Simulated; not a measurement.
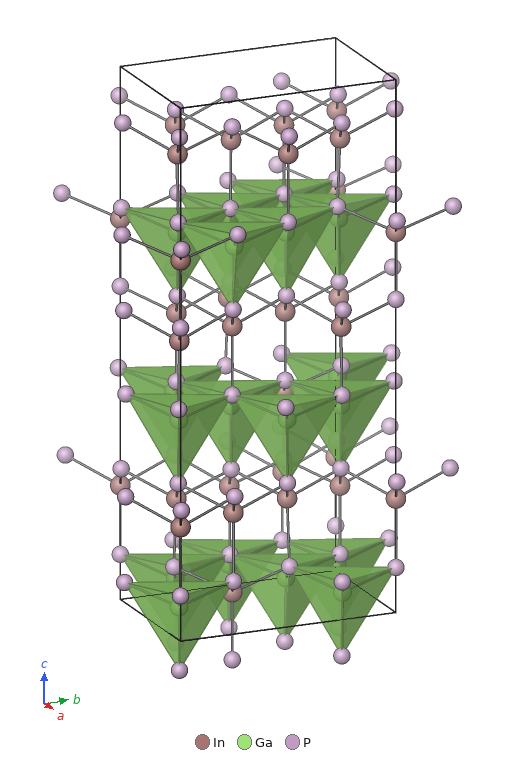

Structure drawing (polyhedral), viewed slightly off an axis. The edges of the conventional unit cell are marked. Some atoms of the next cells are drawn as well. Cell: a = 10.724 Å, b = 10.724 Å, c = 19.936 Å, α = 90.00°, β = 90.00°, γ = 120.00°.

The formula is In₄Ga₃P₇. The atoms follow space group R3 (No. 146); the Bravais lattice is rhombohedral (trigonal R). Cell content 24 In, 18 Ga, 42 P; Z = 6. The polyhedra are GaP4 tetrahedra; they share corners. Each In atom has four P in a tetrahedral arrangement at about 2.5 to 2.6 Å around it. Ga is coordinated by four P in a tetrahedral arrangement at about 2.4 Å. Counting atoms within bonding range gives coordination numbers of P 4. The bonds build a three-dimensional framework.

The structure was taken from a structure listed in the Materials Project, repeated into a supercell with a point defect put in. The atoms were relaxed in a fixed cell with the program, DFT PBE, scalar-relativistic, plane waves, PAW.

The PBE relaxation behind this (28 atoms in its input) took 2.5 min (wall time) on 4 threads of Arm Neoverse N1, with a peak memory of 2.1 GiB. The host was shared, so the time is rough. The program was a development build.
